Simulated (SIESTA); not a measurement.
## Ge: 7 runs along one coordinate

System: Ge (P4₃2₁2, 12 atoms in the cell).
Method: Kohn-Sham DFT of a periodic cell, PBEsol, PseudoDojo 0.4 standard, converted to PSML, no spin polarisation (SIESTA 5.4.2).

The 7 runs differ only in the geometry, by an even scaling of the cell at fixed fractional positions. The structure derives from an entry of the Crystallography Open Database.

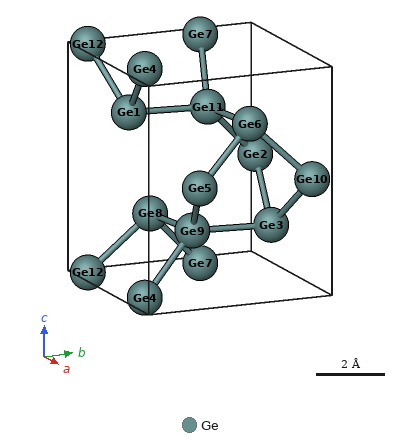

Figure 1. The structure of run 4 (ball-and-stick view of the cell of the calculation, seen slightly off an axis; atoms are numbered from 1 in the order of the input). An atom can appear more than once, as a periodic image.

## Input of run 4
```
SystemName                      Ge
SystemLabel                     Ge
NumberOfSpecies                 1
NumberOfAtoms                   12
%block ChemicalSpeciesLabel
  1  32 Ge
%endblock ChemicalSpeciesLabel

LatticeConstant                 1.0 Ang
%block LatticeVectors
     5.9300000000     0.0000000000     0.0000000000
     0.0000000000     5.9300000000     0.0000000000
     0.0000000000     0.0000000000     6.9800000000
%endblock LatticeVectors
AtomicCoordinatesFormat         Fractional
%block AtomicCoordinatesAndAtomicSpecies
     0.3750000000     0.1667000000     0.7500000000  1  Ge
     0.3333000000     0.8750000000     0.5000000000  1  Ge
     0.6250000000     0.8333000000     0.2500000000  1  Ge
     0.6667000000     0.1250000000     0.0000000000  1  Ge
     0.8750000000     0.3333000000     0.5000000000  1  Ge
     0.8333000000     0.6250000000     0.7500000000  1  Ge
     0.1250000000     0.6667000000     0.0000000000  1  Ge
     0.1667000000     0.3750000000     0.2500000000  1  Ge
     0.5750000000     0.4250000000     0.2500000000  1  Ge
     0.9250000000     0.9250000000     0.5000000000  1  Ge
     0.4250000000     0.5750000000     0.7500000000  1  Ge
     0.0750000000     0.0750000000     0.0000000000  1  Ge
%endblock AtomicCoordinatesAndAtomicSpecies

%block kgrid.MonkhorstPack
    4   0   0  0.0
    0   4   0  0.0
    0   0   3  0.0
%endblock kgrid.MonkhorstPack
XC.Functional                   GGA
XC.Authors                      PBEsol
PAO.BasisSize                   DZP
PAO.EnergyShift                 0.003 Ry
Mesh.Cutoff                     800 Ry
OccupationFunction              FD
ElectronicTemperature           0.05 eV
MaxSCFIterations                120
SCF.MustConverge                false
SCF.Mixer.Method                Pulay
SCF.Mixer.Weight                0.25
SCF.Mixer.History               8
SCF.DM.Tolerance                5.0e-05
SCF.H.Tolerance                 1.0e-03 eV
WriteForces                     true
Charge.Mulliken                 end
%block PAO.Basis
  Ge 4
  n=4 0 2
    5.960 0.000
  n=4 1 2
    8.130 0.000
  n=3 2 2
    3.189 0.000
  n=4 2 1
    8.130
%endblock PAO.Basis
```

Command:
```bash
siesta < Ge.fdf > Ge.out 2>&1
```

Run 5 differs from it as follows:
```diff
-     5.9300000000     0.0000000000     0.0000000000
-     0.0000000000     5.9300000000     0.0000000000
-     0.0000000000     0.0000000000     6.9800000000
+     5.9692726677     0.0000000000     0.0000000000
+     0.0000000000     5.9692726677     0.0000000000
+     0.0000000000     0.0000000000     7.0262265127
```

## Results, with one run withheld

| run | volume per atom (Å³) | free energy per atom, from the lowest run given (meV) | pressure (GPa) | gap on the mesh (eV) |
| --- | --- | --- | --- | --- |
| 1 | 19.227 | 32.99 | 6.95 | 1.14 |
| 2 | 19.636 | 17.68 | 5.08 | 1.09 |
| 3 | 20.045 | 7.25 | 3.23 | 1.04 |
| 4 | 20.454 | 1.12 | 1.64 | 0.99 |
| 5 | 20.863 | ? | ? | ? |
| 6 | 21.272 | 0.00 | −1.08 | 0.90 |
| 7 | 21.682 | 4.21 | −2.19 | 0.85 |

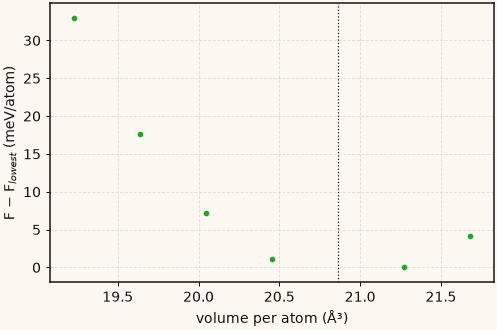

Figure 2. Free energy per atom of the runs given; the dotted line marks run 5.

Fit the runs given and predict run 5.

A cubic polynomial in V^(−2/3) (the Birch–Murnaghan form), fitted to the 6 runs given, misses them by at most 0.01 meV per atom. With x = V^(−2/3) − 0.13414 Å⁻², it reads F = 2.2397 + 2820.7 x + 5.8573e+05 x² + 2.0763e+06 x³ (meV per atom). At run 5 it gives −1.15 meV per atom, and the run itself gives −1.22. The slope of the fit gives a pressure −dF/dV of 0.19 GPa there, and the run prints 0.22 GPa. The fit has its minimum at 20.923 Å³ per atom, where V d²F/dV² gives 67.4 GPa. Cell shape and fractional positions are held, so this is the stiffness under even scaling; the relaxed bulk modulus wasn't computed. The gap on the mesh goes, without turning, from 1.14 eV in run 1 to 0.85 eV in run 7; run 5 has 0.94 eV. These are gaps of this functional on this mesh, which can miss the band edges; they aren't the measured gap.

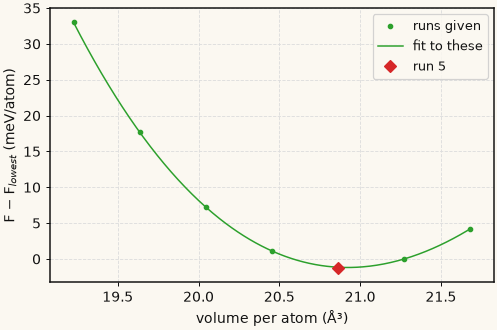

Figure 3. The fit and the withheld run.

## Some lines of the output (run 5)
```
[...]
outcell: Cell volume (Ang**3)        :    250.3600
stepf: Fermi-Dirac step function
siesta: Etot    =    -29120.951445
siesta: FreeEng =    -29120.951460
        iscf     Eharris(eV)        E_KS(eV)     FreeEng(eV)     dDmax    Ef(eV) dHmax(eV)
siesta: E_KS(eV) =           -29121.2160
siesta: E_KS - E_eggbox =    -29121.2160
siesta: Etot    =    -29121.216011
siesta: FreeEng =    -29121.216030
siesta:         Fermi =      -4.869244
siesta: Cell volume =        250.360022 Ang**3
    Orbital volume contribution        =          14.429178 eV
```

Notes: Points of doubt noted for this run: mulliken charges of long orbitals. With a small basis of atomic orbitals these values can differ much from converged plane-wave results.

Run times: 7 timed runs behind this (PBEsol single point; inputs of 12 atoms) took 6.9 to 7.7 min of wall time each (median 7.2 min), on one thread of Arm Neoverse V1. The hosts were shared with other jobs.
